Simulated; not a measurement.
Here is a crystal structure:

```
CELL_PARAMETERS angstrom
4.91662 0.00000 0.00000
0.00000 3.69760 0.00000
0.00000 0.00000 7.00759
ATOMIC_POSITIONS crystal
Si 0.29161 0.75000 0.61339
Si 0.70839 0.25000 0.38661
Si 0.20839 0.25000 0.11339
Si 0.79161 0.75000 0.88661
Ni 0.95782 0.75000 0.20748
Ni 0.04218 0.25000 0.79252
Ni 0.54218 0.25000 0.70748
Ni 0.45782 0.75000 0.29252
Ni 0.82852 0.75000 0.56031
Ni 0.17148 0.25000 0.43969
Ni 0.67148 0.25000 0.06031
Ni 0.32852 0.75000 0.93969
```

What would you see if this were drawn?

Answer. The structure is one of SiNi$_{2}$. Space group Pnma (No. 62), lattice primitive orthorhombic. It has 12 atoms to the cell (4 Si, 8 Ni). The Si atoms are each bonded to ten Ni at 2.29 to 2.67 Å. Some metal-metal contacts may not be counted. The bonds build a three-dimensional framework.

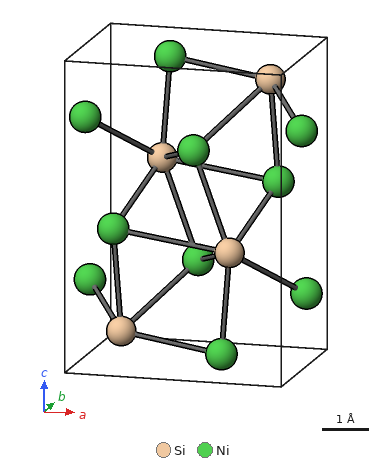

Shown here is a ball-and-stick view of the crystal, taken slightly off an axis. The edges of the conventional unit cell are marked. Colours: silicon light orange, nickel green.

The structure was taken from a structure as deposited in the Crystallography Open Database. What is shown is the relaxed result from DFT PBEsol, scalar-relativistic, plane waves, PAW.

A run of the PBEsol cell relaxation behind this (12 atoms in its input) needed 5.2 min of wall time on 2 threads of Intel Xeon Platinum 8259CL (Skylake/Cascade Lake), with a peak memory of 1.3 GiB. Launch command: `dft run input.yaml --threads 2 --pin off --max-ram 5120MiB --backend cpu --events-out ev --progress --plain --runs-dir out`. The host was shared, so the time is rough. The program was a development build.
